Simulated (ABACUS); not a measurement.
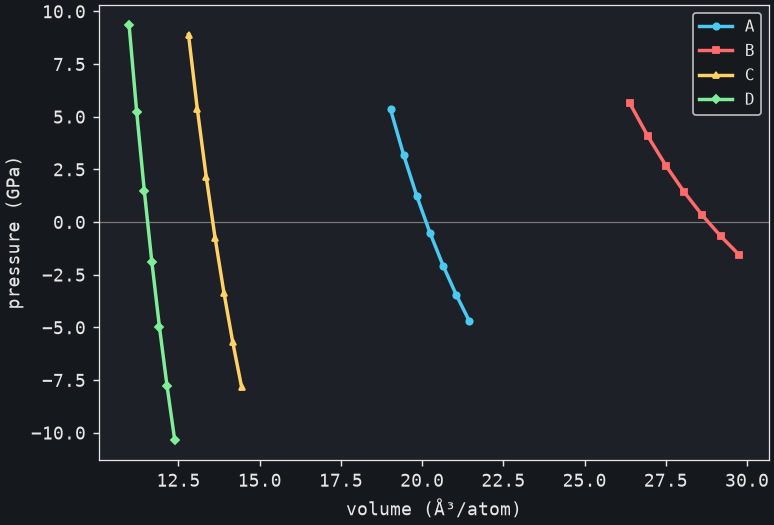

The picture above shows the pressure against volume, with one curve for each compound, for BAs, BP, GaP and HgSe (all in space group F-43m (No. 216)). The labels are replaced by letters.

Computed with ABACUS 3.10.1: DFT in plane waves or numerical atomic orbitals with pseudopotentials, no spin polarisation; energies at scaled volumes of the given cell, shape and fractions fixed, counted from the fit's minimum, third-order Birch-Murnaghan fit. Level: PBEsol.

```json
{"setting": "occupations", "value": "Fermi–Dirac"}
{"setting": "smearing width", "value": "0.05 eV"}
{"setting": "potentials", "value": "PseudoDojo NC SR 0.4.1 PBEsol standard"}
```

> Which letter stands for which compound?

A: GaP; B: HgSe; C: BAs; D: BP.

Keep in mind: spin-orbit coupling left out, heavy elements (HgSe).

Time and hardware: 32 timed runs behind this (PBEsol equation of state; inputs of 2 atoms) took 1.8 to 44 s of wall time each (median 4.8 s), on 4 MPI ranks of AMD EPYC 9R45 (Zen 5) or Intel Xeon 6975P-C (Granite Rapids). The hosts were shared with other jobs.
